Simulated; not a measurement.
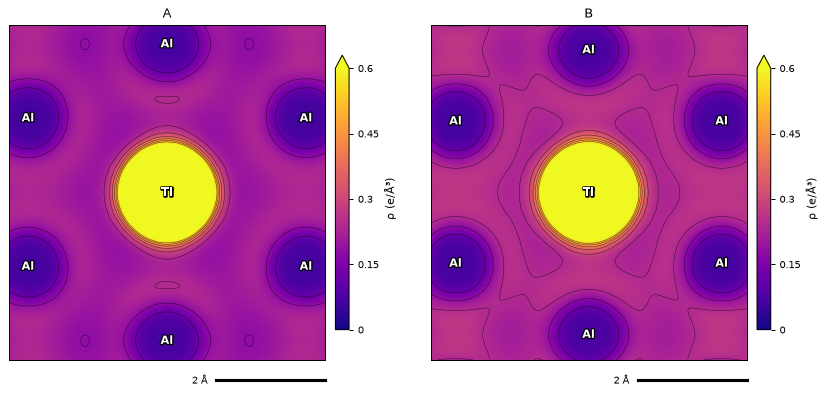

TiAl$_{3}$. The valence charge density (pseudo) of two cells that differ in size, on the (110) plane of each (indices in the axes of the calculation cell), at one length scale and on one colour scale; one has 14.0 and the other 15.9 Å³ an atom.

Level of theory: DFT PBE, scalar-relativistic, plane waves, PAW.

In a PAW calculation such maps are meaningful between the atoms, not at the nuclei.

The larger cell:

```
CELL_PARAMETERS angstrom
-1.92267 1.92267 4.31140
1.92267 -1.92267 4.31140
1.92267 1.92267 -4.31140
ATOMIC_POSITIONS crystal
Ti 0.00000 0.00000 0.00000
Al 0.50000 0.50000 0.00000
Al 0.75000 0.25000 0.50000
Al 0.25000 0.75000 0.50000
```

The smaller cell: a = 4.879 Å, b = 4.879 Å, c = 4.879 Å, α = 135.58°, β = 135.58°, γ = 64.62°.

Q: Which panel shows the smaller cell, and what does the compression change?

A: Panel B is the smaller cell, by 12 % in volume. From the larger cell to the smaller, Ti–Al goes from 2.72 to 2.61 Å, and the density at its midpoint from 0.23 to 0.26 e/Å³; Al–Al goes from 2.72 to 2.61 Å, and the density at its midpoint from 0.23 to 0.27 e/Å³; the pressure goes from 0.0 to 17 GPa.

Wall time of the runs with 4 atoms in the input: PBE fixed-volume relaxation, 35 s; PBE single point, 81 s. They ran on one thread (processor not recorded). Launch command: `dft run input.yaml --threads 1 --pin off --max-ram 2560MiB --backend cpu --events-out ev --progress --plain --runs-dir out`. This isn't a like-for-like benchmark. The program was a development build.
